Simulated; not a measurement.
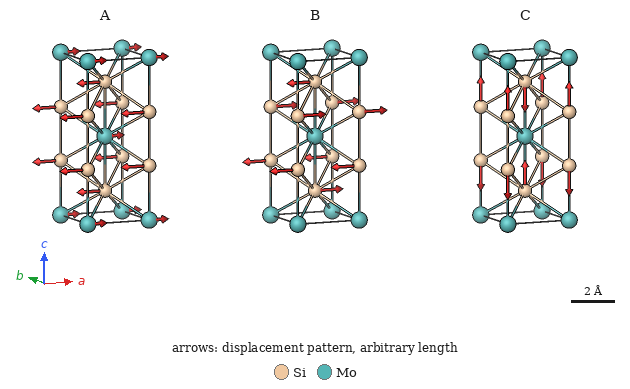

Three optical modes of crystalline Si2Mo relaxed at 3 GPa at the zone centre, in no order (one member of each degenerate set). Displacements are drawn as red arrows; their common scale and sign are arbitrary. Style: ball-and-stick. Shown: the conventional cell (2 times the calculation's cell), slightly off an axis. Lengths and directions refer to the drawn axes.

Method: DFT LDA, scalar-relativistic, plane waves, PAW. Set-up: plane-wave cutoff 420 eV; k-point mesh 18 × 18 × 18; occupations fermi dirac; smearing width 0.15 eV; target pressure 3 GPa; no spin polarisation.

The frequencies depend somewhat on the k-mesh and the smearing.

**Order them from the lowest to the highest frequency (imaginary ones first).**

A (287 cm⁻¹), B (341 cm⁻¹), C (445 cm⁻¹). A, E_u: The Si sublattice moves against the Mo sublattice, along a; the kinetic energy is shared as Si 63 %, Mo 37 %. B, E_g: The Mo atoms stay at rest; all motion is along a; atoms of one kind move against one another, with no net shift of their sublattice. C, A₁g: The Mo atoms stay at rest; all motion is along c; atoms of one kind move against one another, with no net shift of their sublattice; it stretches short Si–Si bonds (2.56 Å). The crystal is metallic in this run.

The LDA phonon run behind this took 4.7 min of wall time on one thread of Intel Xeon Platinum 8175M (Skylake/Cascade Lake), with a peak memory of 1.8 GiB. The command was `dft run input.yaml --threads 1 --pin off --max-ram 3072MiB --backend cpu --events-out ev --progress --plain --runs-dir out`. The host was shared with other jobs. The program was a development build.
